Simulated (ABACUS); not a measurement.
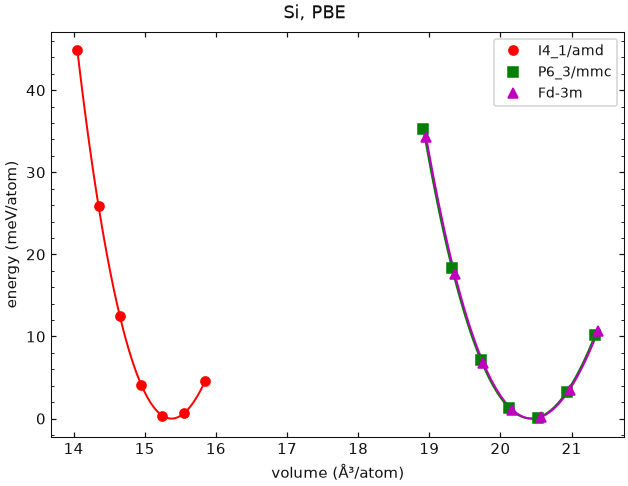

The plot gives the computed energy against volume, with one curve for each structure, for Si. Each energy curve has its own zero, so the curves don't rank the structures.

Method: DFT in plane waves or numerical atomic orbitals with pseudopotentials, no spin polarisation; energies at scaled volumes of the given cell, shape and fractions fixed, counted from the fit's minimum, third-order Birch-Murnaghan fit (ABACUS 3.10.1). Level: PBE.

- occupations: Fermi–Dirac
- smearing width: 0.05 eV
- potentials: PseudoDojo NC SR 0.4.1 PBE standard
- wave cutoff: 489.8 eV
- density cutoff: 1959 eV

Settings that differ: I4_1/amd: k mesh 11×11×11; P6_3/mmc: k mesh 8×8×4; Fd-3m: k mesh 8×8×8.

Tabulate the plotted points.

I4_1/amd:
```tsv
volume (Å³/atom)	energy (meV/atom)
14.053	44.85
14.352	25.84
14.651	12.46
14.950	4.14
15.249	0.36
15.548	0.63
15.847	4.53
```

P6_3/mmc:
```tsv
volume (Å³/atom)	energy (meV/atom)
18.92	35.24
19.32	18.29
19.72	7.16
20.13	1.27
20.53	0.13
20.93	3.26
21.33	10.22
```

Fd-3m:
```tsv
volume (Å³/atom)	energy (meV/atom)
18.95	34.34
19.36	17.64
19.76	6.75
20.16	1.10
20.57	0.19
20.97	3.54
21.37	10.71
```

Caveats: the atomic fractions, and in a volume scan the shape, are frozen while scaling, which makes layered, chain and framework solids too stiff.

Timing: 24 timed runs behind this (PBE equation of state; inputs of 2 to 4 atoms) needed 1.7 to 34 s of wall time each (median 3.8 s), on 4 MPI ranks of Intel Xeon Platinum 8259CL (Skylake/Cascade Lake) or Intel Xeon Platinum 8375C (Ice Lake). Launch command: `OMP_NUM_THREADS=1 mpirun -np 4 abacus > log`. The hosts were shared with other jobs, which can slow a run.
